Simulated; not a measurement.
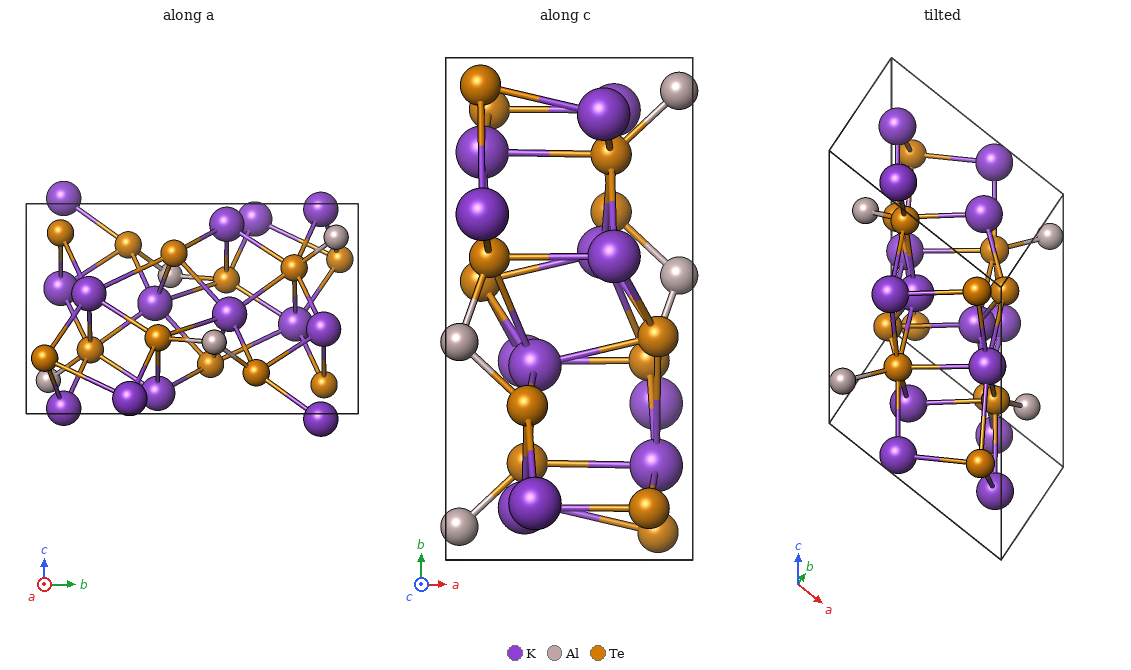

Ball-and-stick drawing of the structure, looking along the a axis, along the c axis and slightly off an axis. The parallelepiped is the conventional unit cell. Cell: a = 8.678 Å, b = 14.039 Å, c = 11.173 Å, α = 90.00°, β = 127.38°, γ = 90.00°.

The material is K₃AlTe₃. The lattice is primitive monoclinic and the space group P2_1/c (No. 14). Content of the cell: 12 K, 4 Al, 12 Te (Z = 4). The neighbours of Al are four Te in a distorted tetrahedral arrangement at about 2.6 to 2.7 Å. Te takes three kinds of site: 4e with five K and two Al (about 3.5 to 4.0 Å to K, 2.7 Å to Al); 4e with six K and one Al (about 3.5 to 3.7 Å to K, 2.6 Å to Al); 4e with seven K and one Al (about 3.5 to 4.2 Å to K, 2.6 Å to Al). With all bonds counted the structure is a three-dimensional framework. Leaving out the bonds to K, what remains is separate Al2Te6 groups.

It goes back to a structure listed in the Materials Project. Earlier steps of the study may have refined or changed the cell and positions. It was the input of a calculation with the program.

Timing: the run behind this (28 atoms in its input) needed 6.6 min of wall time on one thread of Arm Neoverse V1. Command: `dft run input.yaml --threads 1 --pin off --max-ram 3072MiB --backend cpu --events-out ev --progress --plain --runs-dir out`. The host was shared, so the time is rough. The program was a development build.
